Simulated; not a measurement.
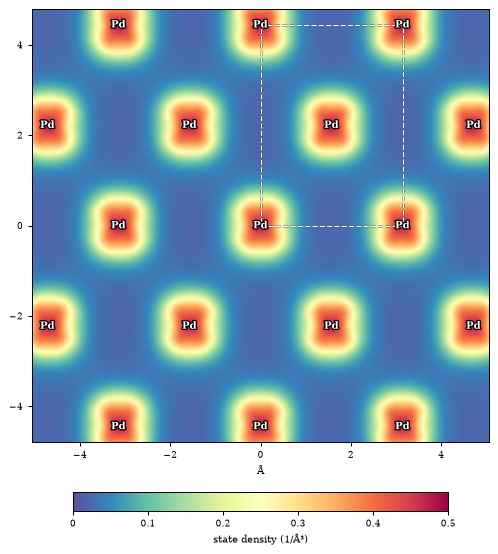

*Pd. Density of the Kohn–Sham states from −4.5 to −2.2 eV about the Fermi level (the middle third of the occupied valence band), scaled to one electron a cell: a map on the (011̄) plane of the conventional cell.*

Space group Im-3m. This isn't the usual form at ambient conditions. The cell comes from a database of computed structures, not from a measurement.

Level of theory: DFT PBE, scalar-relativistic, plane waves, PAW.

The plotted fields are those of the smooth pseudo-waves, so they aren't physical inside the PAW spheres.

Input

```
crystal:
  lattice:
    - [-1.572281, 1.572281, 1.572281]
    - [1.572281, -1.572281, 1.572281]
    - [1.572281, 1.572281, -1.572281]
  atoms:
    - { symbol: Pd, position: [0.0, 0.0, 0.0] }
basis:
  ecutwfc: 500
  fft_grid_basis: typed
kpoints:
  mp_grid: { grid: [16, 16, 16] }
hamiltonian:
  xc: pbe
  pseudopotentials: { kind: paw }
scf:
  occupations: { method: gaussian, width: 0.05 }
  n_extra_bands: 6
output:
  forces: true
  stress: false
  eigenvalues: true
  bader: false
  write_density: false
  volumetric_format: npy
  band_densities:
    - { e_range: [-0.25, 0.25] }
    - { e_range: [-1.2, 0.0] }
    - { e_range: [0.0, 1.2] }
    - { e_range: [-6.78, -4.51] }
    - { e_range: [-4.51, -2.25] }
  dos:
    e_range: [-30, 8]
    de: 0.02
    method: { smearing: { sigma: 0.03, scheme: gaussian } }
    projected: { site_lists: { Pd: [Pd] } }
checkpoint:
  read: start.run
  write: ck
  compress: false
  write_wavefunctions: false
  write_every: 100000
```

Run with:

```sh
dft run input.yaml --threads 1 --pin off --max-ram 2560MiB --backend cpu --events-out ev --progress --plain --runs-dir out
```

The picture shows the conventional cell (a = 3.14 Å, b = 3.14 Å, c = 3.14 Å, α = 90.00°, β = 90.00°, γ = 90.00°).

Which atoms and orbitals make up these states?

Löwdin projections on the PAW files' atomic orbitals give Pd 4d (over 95 %).

Cost of the run: 4.7 s on 1 thread of Arm Neoverse N1 (shared host), peak memory 0.28 GiB.
